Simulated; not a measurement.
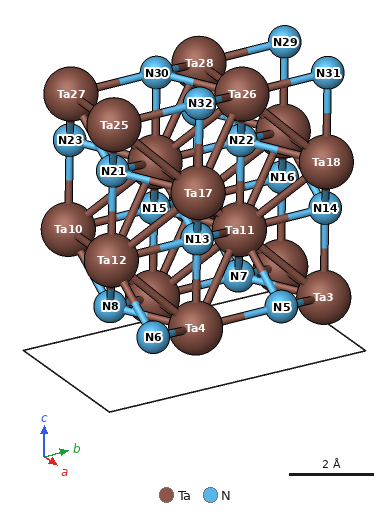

A slab of composition TaN (cut from the P-6m2 phase), before the constrained relaxation. Style: ball-and-stick. Shown: the cell of the calculation, outlined in the plane, without the vacuum, slightly off an axis.

Case: clean slab, lower planes held. The slab is the (1 0 1) face of TaN. 16 atoms are held fixed.

Computed with DFT PBE+D3(BJ), scalar-relativistic, plane waves, PAW.

The input:
```yaml
crystal:
  lattice:
    - [5.8570264691, 0.0, 0.0]
    - [-2.9285132345, 7.676225948, 0.0]
    - [0.0, 0.0, 22.0280172621]
  atoms:
    - { symbol: Ta, position: [0.2159659585, 0.9319319171, 0.3631738574] }
    - { symbol: Ta, position: [0.2159659585, 0.4319319171, 0.3631738574] }
    - { symbol: Ta, position: [0.7159659585, 0.9319319171, 0.3631738574] }
    - { symbol: Ta, position: [0.7159659585, 0.4319319171, 0.3631738574] }
    - { symbol: "N", position: [0.8591591502, 0.7183183005, 0.3775766093] }
    - { symbol: "N", position: [0.8591591502, 0.2183183005, 0.3775766093] }
    - { symbol: "N", position: [0.3591591502, 0.7183183005, 0.3775766093] }
    - { symbol: "N", position: [0.3591591502, 0.2183183005, 0.3775766093] }
    - { symbol: Ta, position: [0.0751251088, 0.6502502176, 0.4495903685] }
    - { symbol: Ta, position: [0.0751251088, 0.1502502176, 0.4495903685] }
    - { symbol: Ta, position: [0.5751251088, 0.6502502176, 0.4495903685] }
    - { symbol: Ta, position: [0.5751251088, 0.1502502176, 0.4495903685] }
    - { symbol: "N", position: [0.7183183005, 0.436636601, 0.4639931204] }
    - { symbol: "N", position: [0.7183183005, 0.936636601, 0.4639931204] }
    - { symbol: "N", position: [0.2183183005, 0.436636601, 0.4639931204] }
    - { symbol: "N", position: [0.2183183005, 0.936636601, 0.4639931204] }
    - { symbol: Ta, position: [0.934284259, 0.3685685181, 0.5360068796] }
    - { symbol: Ta, position: [0.934284259, 0.8685685181, 0.5360068796] }
    - { symbol: Ta, position: [0.434284259, 0.3685685181, 0.5360068796] }
    - { symbol: Ta, position: [0.434284259, 0.8685685181, 0.5360068796] }
    - { symbol: "N", position: [0.5774774507, 0.1549549015, 0.5504096315] }
    - { symbol: "N", position: [0.5774774507, 0.6549549015, 0.5504096315] }
    - { symbol: "N", position: [0.0774774507, 0.1549549015, 0.5504096315] }
    - { symbol: "N", position: [0.0774774507, 0.6549549015, 0.5504096315] }
    - { symbol: Ta, position: [0.7934434093, 0.0868868185, 0.6224233907] }
    - { symbol: Ta, position: [0.7934434093, 0.5868868185, 0.6224233907] }
    - { symbol: Ta, position: [0.2934434093, 0.0868868185, 0.6224233907] }
    - { symbol: Ta, position: [0.2934434093, 0.5868868185, 0.6224233907] }
    - { symbol: "N", position: [0.436636601, 0.873273202, 0.6368261426] }
    - { symbol: "N", position: [0.436636601, 0.373273202, 0.6368261426] }
    - { symbol: "N", position: [0.936636601, 0.873273202, 0.6368261426] }
    - { symbol: "N", position: [0.936636601, 0.373273202, 0.6368261426] }
basis:
  ecutwfc: 420
kpoints:
  mp_grid: { grid: [4, 3, 1] }
hamiltonian:
  xc: pbe
  dispersion: d3bj
scf:
  occupations: { method: gaussian, width: 0.1 }
output:
  forces: true
  eigenvalues: true
  write_density: true
  write_potential: true
  elf: true
  volumetric_format: npy
relax:
  adjacent_minimum: "off"
  f_tol: 0.03
  max_steps: 70
  constraints: [{ sites: [0, 1, 2, 3, 4, 5, 6, 7, 8, 9, 10, 11, 12, 13, 14, 15] }]
efield:
  axis: 3
  dipole_correction: true
  ramp_width: 0.04
```

Run as
```bash
dft run input.yaml --threads 4 --pin off --max-ram 10240MiB --backend cpu --events-out ev --progress --plain --runs-dir out
```

### Predict the outcome.

The largest moves, 0.14 Å, are those of N29, N30, N31 and N32. N29 goes at 69° to the normal (−c side). Largest moves by element: N 0.14 Å, Ta 0.05 Å. The cell stays as it was. Near-neighbour distances that change, for instance: Ta25–N32 2.221 → 2.390 Å, Ta25–N29 2.221 → 2.087 Å, Ta17–N32 2.221 → 2.152 Å, Ta17–Ta26 2.929 → 2.879 Å. Bond angles that change, for instance: Ta25–N29–Ta27 82.5° → 89.1°, Ta20–N29–Ta25 82.5° → 85.6°, Ta25–N29–Ta28 135.3° → 133.1°. Over 4 accepted moves (5 points after the start) the energy falls by 0.744 eV per cell of the calculation. The largest force component left free by the constraints goes from 1.5 to 0.026 eV/Å. 1 step only repeated the SCF at the same geometry. Cost: 2.4 min on 4 threads of Intel(R) Xeon(R) 6975P-C (Granite Rapids), with other jobs on the host, peak memory 3.6 GiB.

After the run, drawn alike:

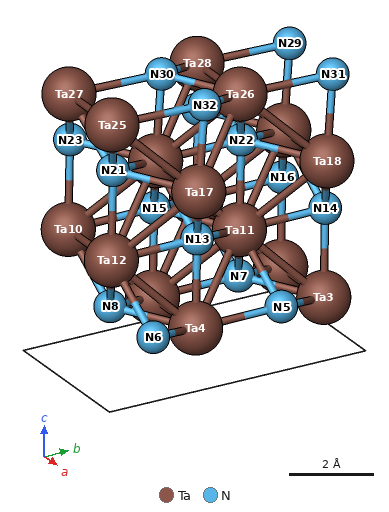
